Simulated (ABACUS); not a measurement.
**Electronic-structure run of PbSe (part 2 of 2)**

Continued. System: PbSe (Fm-3m, 2 atoms in the cell). Method: Kohn-Sham DFT of a periodic cell, B86bPBE, GBRV ultrasoft 1.5 PBE, no spin polarisation (ABACUS 3.10.1); cutoff 544.23 eV, 6×6×6 k-mesh, fermi-dirac of 0.05 eV. The structure derives from an entry of the Crystallography Open Database.

Geometry of the input (Å; fractional positions):
```
0.0000  3.0606  3.0606
3.0606  0.0000  3.0606
3.0606  3.0606  0.0000
Pb 0.0000  0.0000  0.0000
Se 0.5000  0.5000  0.5000
```

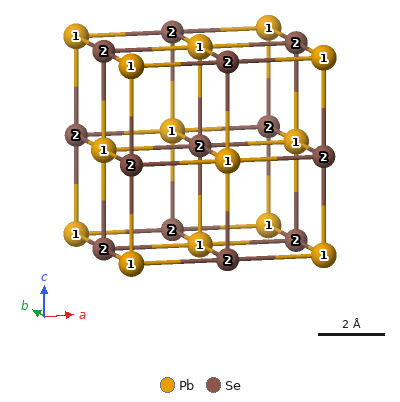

Fig. 1: The input geometry (ball-and-stick view of the cell 4 times as large as that of the calculation, set on its symmetry axes, seen slightly off an axis; atoms are numbered from 1 in the order of the input).

The program's output, continued:
```
 -------------------------------------------
                                 init_chg = atomic

 PW ALGORITHM --------------- ION=   1  ELEC=   1--------------------------------

 Notice: Threshold on eigenvalues was too large.
 hsover_error=0.2 > DRHO=0.0794736
 Origin diag ethr = 0.01
 New diag ethr = 0.000397368

 Density error is 0.0790940432546
                          Error Threshold = 0.000397368040902
----------------------------------------------------------
     Energy           Rydberg                 eV
----------------------------------------------------------
 E_KohnSham     -208.1009058735      -2831.3580788415
 E_Harris       -208.9111235038      -2842.3816552340
 E_Fermi        0.5964429326         8.1150224154
----------------------------------------------------------

 PW ALGORITHM --------------- ION=   1  ELEC=   2--------------------------------

 Density error is 0.0127342487008
                          Error Threshold = 0.000395470216273
----------------------------------------------------------
     Energy           Rydberg                 eV
----------------------------------------------------------
 E_KohnSham     -208.1221132611      -2831.6466201524
 E_Harris       -207.7835898537      -2827.0407729054
 E_Fermi        0.6166884393         8.3904766659
----------------------------------------------------------

 PW ALGORITHM --------------- ION=   1  ELEC=   3--------------------------------

 Density error is 0.000422656550245
                          Error Threshold = 6.3671243504e-05
----------------------------------------------------------
     Energy           Rydberg                 eV
----------------------------------------------------------
 E_KohnSham     -208.1250144210      -2831.6860924578
 E_Harris       -208.1527319629      -2832.0632089619
 E_Fermi        0.6114070437         8.3186195910
----------------------------------------------------------

 PW ALGORITHM --------------- ION=   1  ELEC=   4--------------------------------

 Density error is 5.54089347199e-06
                          Error Threshold = 2.11328275122e-06
----------------------------------------------------------
     Energy           Rydberg                 eV
----------------------------------------------------------
 E_KohnSham     -208.1251006934      -2831.6872662540
 E_Harris       -208.1115555555      -2831.5029751979
 E_Fermi        0.6127288390         8.3366035397
----------------------------------------------------------

 PW ALGORITHM --------------- ION=   1  ELEC=   5--------------------------------

 Density error is 4.60063311789e-07
                          Error Threshold = 2.770446736e-08
----------------------------------------------------------
     Energy           Rydberg                 eV
----------------------------------------------------------
 E_KohnSham     -208.1251030053      -2831.6872977094
 E_Harris       -208.1235422540      -2831.6660625978
 E_Fermi        0.6128316868         8.3380028553
----------------------------------------------------------

 PW ALGORITHM --------------- ION=   1  ELEC=   6--------------------------------

 Density error is 1.46984378902e-08
                          Error Threshold = 2.30031655894e-09
----------------------------------------------------------
     Energy           Rydberg                 eV
----------------------------------------------------------
 E_KohnSham     -208.1251031360      -2831.6872994874
 E_Harris       -208.1251636081      -2831.6881222529
 E_Fermi        0.6129552689         8.3396842766
----------------------------------------------------------

 PW ALGORITHM --------------- ION=   1  ELEC=   7--------------------------------

 Density error is 9.66266020857e-09
                          Error Threshold = 7.34921894512e-11
----------------------------------------------------------
     Energy           Rydberg                 eV
----------------------------------------------------------
 E_KohnSham     -208.1251031393      -2831.6872995325
 E_KS(sigma->0) -208.1250795566      -2831.6869786726
 E_Harris       -208.1249986436      -2831.6858777952
 E_band         -4.4191345513        -60.1254101261
 E_one_elec     -39.6865363308       -539.9630279829
 E_Hartree      32.7393426702        445.4416090896
 E_xc           -93.3970586273       -1270.7321737715
 E_Ewald        -107.7808036859      -1466.4330651480
 E_entropy(-TS) -0.0000471655        -0.0006417197
 E_descf        0.0000000000         0.0000000000
 E_exx          0.0000000000         0.0000000000
 E_Fermi        0.6129697400         8.3398811659
----------------------------------------------------------

 charge density convergence is achieved
 final etot is -2831.6872995 eV
 EFERMI = 8.3398811659 eV

 STATE ENERGY(eV) AND OCCUPATIONS    NSPIN == 1
 1/4 kpoint (Cartesian) = 0.0000 0.0000 0.0000 (1639 pws)
       1       -8.66836     0.00925926
       2       -8.66836     0.00925926
       3       -8.66836     0.00925926
       4       -8.66347     0.00925926
       5       -8.66347     0.00925926
       6       -5.40670     0.00925926
       7        1.86664     0.00925926
       8        6.31106     0.00925926
       9        6.31106     0.00925926
      10        6.31106     0.00925926
      11        12.8902    2.77056e-42
      12        12.8902    2.77056e-42
      13        12.8902    2.77056e-42
      14        14.7416    2.30331e-58
      15        14.7416    2.30331e-58
      16        14.7416    2.30331e-58
      17        16.1377    1.71935e-70
      18        16.4245    5.55613e-73
      19        16.6738    3.79201e-75
      20        17.2261    6.05646e-80

 2/4 kpoint (Cartesian) = 0.027227 0.027227 0.027227 (1666 pws)
       1       -8.67068      0.0740741
       2       -8.67068      0.0740741
       3       -8.66738      0.0740741
       4       -8.65906      0.0740741
       5       -8.65906      0.0740741
       6       -5.20013      0.0740741
       7        1.21259      0.0740741
       8        6.38450      0.0740741
       9        6.38450      0.0740741
      10        6.76057      0.0740741
      11        11.3249    8.75749e-28
      12        11.8473    2.54025e-32
      13        11.8473    2.54025e-32
      14        14.5499    8.50829e-56
      15        15.3193    1.76618e-62
      16        15.3193    1.76618e-62
      17        16.2026    3.75494e-70
      18        18.1365    5.98293e-87
      19        18.7412        0.00000
      20        18.7412        0.00000

 3/4 kpoint (Cartesian) = 0.054455 0.054455 0.054455 (1634 pws)
       1       -8.68250      0.0740741
       2       -8.68250      0.0740741
       3       -8.66586      0.0740741
       4       -8.64290      0.0740741
       5       -8.64290      0.0740741
       6       -4.68788      0.0740741
       7     0.00969042      0.0740741
       8        6.58252      0.0740741
       9        6.58252      0.0740741
      10        7.51637      0.0740741
      11        9.54063    2.75466e-12
      12        10.4714    2.26537e-20
      13        10.4714    2.26537e-20
      14        15.3190    1.77881e-62
      15        16.2125    3.08015e-70
      16        16.7765    3.89148e-75
      17        16.7765    3.89148e-75
      18        20.0449        0.00000
      19        21.5007        0.00000
      20        21.5007        0.00000

 4/4 kpoint (Cartesian) = 0.081682 0.081682 0.081682 (1676 pws)
       1       -8.68850      0.0370370
       2       -8.68850      0.0370370
       3       -8.66534      0.0370370
       4       -8.63473      0.0370370
       5       -8.63473      0.0370370
       6       -4.34411      0.0370370
       7      -0.621308      0.0370370
       8        6.72215      0.0370370
       9        6.72215      0.0370370
      10        8.18312      0.0354933
      11        8.49664     0.00154376
      12        9.88936    1.28836e-15
      13        9.88936    1.28836e-15
      14        16.2095    1.63801e-70
      15        16.7794    1.83737e-75
      16        18.3969        0.00000
      17        18.3981        0.00000
      18        18.3981        0.00000
      19        20.0650        0.00000
      20        20.0650        0.00000

------------------------------------------------------------------------------------------
 TOTAL-FORCE (eV/Angstrom)
------------------------------------------------------------------------------------------
                       Pb1         0.0000000000         0.0000000000         0.0000000000
                       Se1         0.0000000000         0.0000000000         0.0000000000
------------------------------------------------------------------------------------------

----------------------------------------------------------------
 TOTAL-STRESS (KBAR)
----------------------------------------------------------------
        27.1835499411        -0.0000000000         0.0000000000
        -0.0000000000        27.1835499411         0.0000000000
        -0.0000000000         0.0000000000        27.1835499411
----------------------------------------------------------------
 TOTAL-PRESSURE: 27.183550 KBAR

 --------------------------------------------
 !FINAL_ETOT_IS -2831.6872995324661133 eV
 --------------------------------------------
```

Standard output:
```
ABACUS v3.10.1

               Atomic-orbital Based Ab-initio Computation at UStc

 dft_functional readin is: GGA_X_B86_MGC+GGA_C_PBE
 dft_functional in pseudopot file is: PBE
 Please make sure this is what you need
 dft_functional readin is: GGA_X_B86_MGC+GGA_C_PBE
 dft_functional in pseudopot file is: PBE
 Please make sure this is what you need

%%%%%%%%%%%%%%%%%%%%%%%%%%%%%%%%%%%%%%%%%%%%%%%%%%%%%%%%%%%%%%%%%%%%%%%%%%%%%%%%%%%%%%%%%%%%%%%%%%%%%%%%%
 Warning: the number of valence electrons in pseudopotential > 4 for Pb: [Xe] 4f14 5d10 6s2 6p2
 Pseudopotentials with additional electrons can yield (more) accurate outcomes, but may be less efficient.
 If you're confident that your chosen pseudopotential is appropriate, you can safely ignore this warning.
%%%%%%%%%%%%%%%%%%%%%%%%%%%%%%%%%%%%%%%%%%%%%%%%%%%%%%%%%%%%%%%%%%%%%%%%%%%%%%%%%%%%%%%%%%%%%%%%%%%%%%%%%

 UNIFORM GRID DIM        : 36 * 36 * 36
 UNIFORM GRID DIM(BIG)   : 48 * 48 * 48
 UNIFORM GRID DIM(DENSE) : 48 * 48 * 48
func,idGGA_X_B86_MGC 105
func,idGGA_C_PBE 130
 ---------------------------------------------------------
 Self-consistent calculations for electrons
 ---------------------------------------------------------
 SPIN    KPOINTS         PROCESSORS  THREADS
 1       16              4           4
 ---------------------------------------------------------
 Use plane wave basis
 ---------------------------------------------------------
 ELEMENT NATOM       XC
 Pb      1
 Se      1
 ---------------------------------------------------------
 Initial plane wave basis and FFT box
 ---------------------------------------------------------
 -------------------------------------------
 SELF-CONSISTENT :
 -------------------------------------------
 START CHARGE      : atomic
 ITER       ETOT/eV          EDIFF/eV         DRHO
 DA1     -2.83135808e+03   0.00000000e+00   7.9094e-02
 DA2     -2.83164662e+03  -2.88541311e-01   1.2734e-02
 DA3     -2.83168609e+03  -3.94723054e-02   4.2266e-04
 DA4     -2.83168727e+03  -1.17379625e-03   5.5409e-06
 DA5     -2.83168730e+03  -3.14554054e-05   4.6006e-07
 DA6     -2.83168730e+03  -1.77801630e-06   1.4698e-08
 DA7     -2.83168730e+03  -4.50289549e-08   9.6627e-09
----------------------------------------------------------------
 TOTAL-STRESS (KBAR)
----------------------------------------------------------------
        27.1835499411        -0.0000000000         0.0000000000
        -0.0000000000        27.1835499411         0.0000000000
        -0.0000000000         0.0000000000        27.1835499411
----------------------------------------------------------------
 TOTAL-PRESSURE: 27.183550 KBAR
```
